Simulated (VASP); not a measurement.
# From Cu to Mn

System: Cu (P6₃/mmc, 2 atoms in the cell).
Method of run A: Kohn-Sham DFT of a periodic cell, PBE, VASP PAW PBE potentials, recommended, no spin polarisation (VASP 6.6.1).
System of run B: Mn (2 atoms in the cell).

On run A: The structure derives from a Materials Project entry. On run B: The structure derives from a Materials Project entry. It belongs to a series of runs on one base structure; here: Cu replaced by Mn, lengths x 1.032, a random strain, with a shift of the atoms where the space group lets them move. 

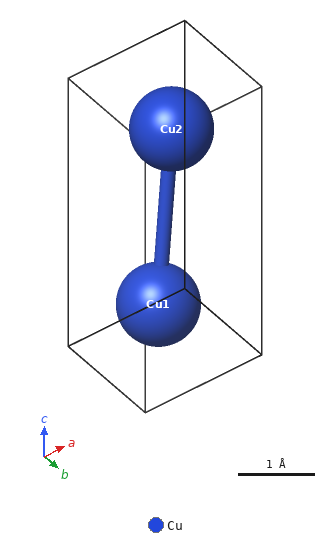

**Figure 1.** The structure as given in the input (ball-and-stick view of the cell of the calculation, seen at an oblique angle; atoms are numbered from 1 in the order of the input). Near neighbours in the crystal (not all of them lie inside the picture): Cu has 12 Cu at 2.42 to 2.58 Å.

## INCAR, run A
```
PREC = Accurate
ENCUT = 520
EDIFF = 1E-7
ISMEAR = 0
SIGMA = 0.1
LREAL = False
LASPH = True
NELM = 100
ALGO = Normal
ISIF = 2
LWAVE = False
LCHARG = False
GGA = PE
NBANDS = 18
```

## KPOINTS, run A
```
regular mesh
0
Gamma
  18 18 10
```

## POSCAR, run A
```
Cu
1.0
    2.5773537000      0.0000000000      0.0000000000
   -1.2886768500      2.2320537787      0.0000000000
    0.0000000000      0.0000000000      3.8126411970
Cu
2
Direct
    0.3333333300      0.6666666700      0.2500000000
    0.6666666700      0.3333333300      0.7500000000
```

Command:
```bash
cat potpaw_PBE.64/Cu/POTCAR > POTCAR
mpirun -np 1 vasp_std > vasp.out
```

Hardware: 1 thread of Intel Xeon (Granite Rapids), 64 GiB of memory available, shared host.

## OSZICAR and lines of OUTCAR (run A)
```
N       E                     dE             d eps       ncg     rms          rms(c)
DAV:   1     0.119013921607E+03    0.11901E+03   -0.10569E+04  8784   0.223E+03
DAV:   2    -0.314519057732E+01   -0.12216E+03   -0.11593E+03  8012   0.287E+02
DAV:   3    -0.900974009197E+01   -0.58645E+01   -0.56626E+01  8852   0.844E+01
DAV:   4    -0.907252149005E+01   -0.62781E-01   -0.62740E-01  9506   0.944E+00
DAV:   5    -0.907330415322E+01   -0.78266E-03   -0.78263E-03  9758   0.916E-01    0.109E+01
DAV:   6    -0.785365221321E+01    0.12197E+01   -0.99392E+00  8542   0.939E+01    0.481E+00
DAV:   7    -0.727227165428E+01    0.58138E+00   -0.18618E+00  8800   0.372E+01    0.899E-01
DAV:   8    -0.724605451579E+01    0.26217E-01   -0.12790E-02 10028   0.125E+00    0.410E-01
DAV:   9    -0.724295089662E+01    0.31036E-02   -0.41073E-03  9868   0.188E+00    0.254E-02
DAV:  10    -0.724298283054E+01   -0.31934E-04   -0.18064E-04  8902   0.152E-01    0.690E-03
DAV:  11    -0.724298377045E+01   -0.93991E-06   -0.32007E-06 11402   0.217E-02    0.251E-03
DAV:  12    -0.724298332768E+01    0.44277E-06   -0.21243E-07  6278   0.112E-02    0.439E-04
DAV:  13    -0.724298329013E+01    0.37549E-07   -0.12347E-08  4902   0.136E-03
   1 F= -.72429833E+01 E0= -.72418235E+01  d E =-.231962E-02
[... from OUTCAR:]
  free energy    TOTEN  =        -7.24298329 eV
  energy without entropy =       -7.24066367  energy(sigma->0) =       -7.24182348
 E-fermi :   8.5496     XC(G=0): -13.1553     alpha+bet :-14.4568
  free  energy   TOTEN  =        -7.2429832901 eV
  energy  without entropy=       -7.2406636665  energy(sigma->0) =       -7.24182348
```

The input of run B differs as follows (lines with − go, lines with + come):
```diff
-LREAL = False
-LASPH = True
+LREAL = F
+LASPH = T
-LWAVE = False
-LCHARG = False
+LWAVE = F
+LCHARG = F
-NBANDS = 18
+NBANDS = 20
-Cu
+Mn
-    2.5773537000      0.0000000000      0.0000000000
-   -1.2886768500      2.2320537787      0.0000000000
-    0.0000000000      0.0000000000      3.8126411970
-Cu
+    2.6150930802      0.0000000000      0.0000000000
+   -1.3075465401      2.2647370407      0.0000000000
+    0.0000000000      0.0000000000      4.2440196114
+Mn
```

What does this change do to the results?

The total energies belong to different systems, so their difference says nothing on which is more stable or more accurate. The pressure goes from 17.73 to −31.41 GPa. The volume per atom goes from 10.97 to 12.57 Å³. The number of SCF iterations is the same. The plane waves at Γ go from 612.0 to 699.0.

## OSZICAR and lines of OUTCAR (run B)
```
N       E                     dE             d eps       ncg     rms          rms(c)
DAV:   1     0.252330097177E+03    0.25233E+03   -0.16018E+04  8976   0.178E+03
DAV:   2    -0.115129931235E+02   -0.26384E+03   -0.25637E+03  8920   0.456E+02
DAV:   3    -0.211157183057E+02   -0.96027E+01   -0.94843E+01  9492   0.102E+02
DAV:   4    -0.212232689423E+02   -0.10755E+00   -0.10754E+00  9520   0.107E+01
DAV:   5    -0.212256292796E+02   -0.23603E-02   -0.23603E-02  9648   0.159E+00    0.167E+01
DAV:   6    -0.178048589568E+02    0.34208E+01   -0.22306E+01  9160   0.583E+01    0.457E+00
DAV:   7    -0.174932558926E+02    0.31160E+00   -0.15720E+00  9288   0.160E+01    0.121E+00
DAV:   8    -0.174795569105E+02    0.13699E-01   -0.84014E-03  9604   0.980E-01    0.786E-01
DAV:   9    -0.174708990606E+02    0.86578E-02   -0.34148E-03  9508   0.684E-01    0.580E-02
DAV:  10    -0.174708846293E+02    0.14431E-04   -0.29084E-04  9160   0.196E-01    0.158E-02
DAV:  11    -0.174708800319E+02    0.45974E-05   -0.62939E-06  9860   0.336E-02    0.863E-03
DAV:  12    -0.174708800282E+02    0.36798E-08   -0.44734E-06  9252   0.274E-02    0.510E-04
DAV:  13    -0.174708799673E+02    0.60962E-07   -0.64779E-08  5052   0.365E-03
   1 F= -.17470880E+02 E0= -.17461781E+02  d E =-.181987E-01
[... from OUTCAR:]
  free energy    TOTEN  =       -17.47087997 eV
  energy without entropy =      -17.45268123  energy(sigma->0) =      -17.46178060
 E-fermi :   8.3106     XC(G=0): -13.0985     alpha+bet :-16.3954
  free  energy   TOTEN  =       -17.4708799673 eV
  energy  without entropy=      -17.4526812252  energy(sigma->0) =      -17.46178060
```

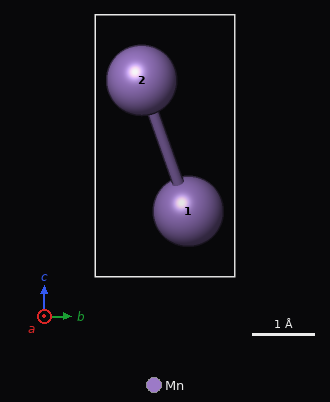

**Figure 2.** The input structure of run B (ball-and-stick view of the cell of the calculation, along the a axis; atoms are numbered from 1 in the order of the input).

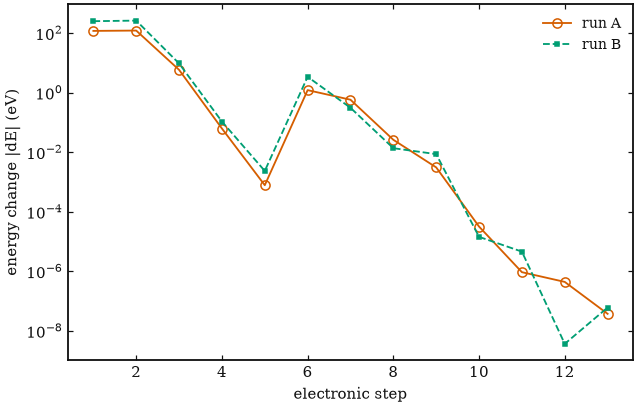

**Figure 3.** Convergence of the two runs: energy change |dE| against the electronic step. Run A takes 13 steps in all, and run B takes 13.

## The two runs side by side

```csv
quantity,run A,run B
outcome,converged,converged
free energy per atom (eV),−3.6215,−8.7354
"energy per atom, smearing taken to zero (eV)",−3.6209,−8.7309
gap on the mesh (eV),0.00,0.00
pressure (GPa),17.73,−31.41
volume per atom (Å³),10.97,12.57
largest force (eV/Å),0.000,0.000
SCF iterations,13,13
irreducible k-points,222,222
plane waves at Γ,612,699
```

For run B: The run has no spin polarisation, so a magnetic state may lie lower. The cell is under a tension of 31 GPa at this level, so it is not at its volume of zero pressure.

Of two timed runs behind this (PBE single point; inputs of 2 atoms), the shorter needed 27 s of wall time and the longer 32 s, on one MPI rank of Intel Xeon 6975P-C (Granite Rapids). The machines were shared, so the times are rough.
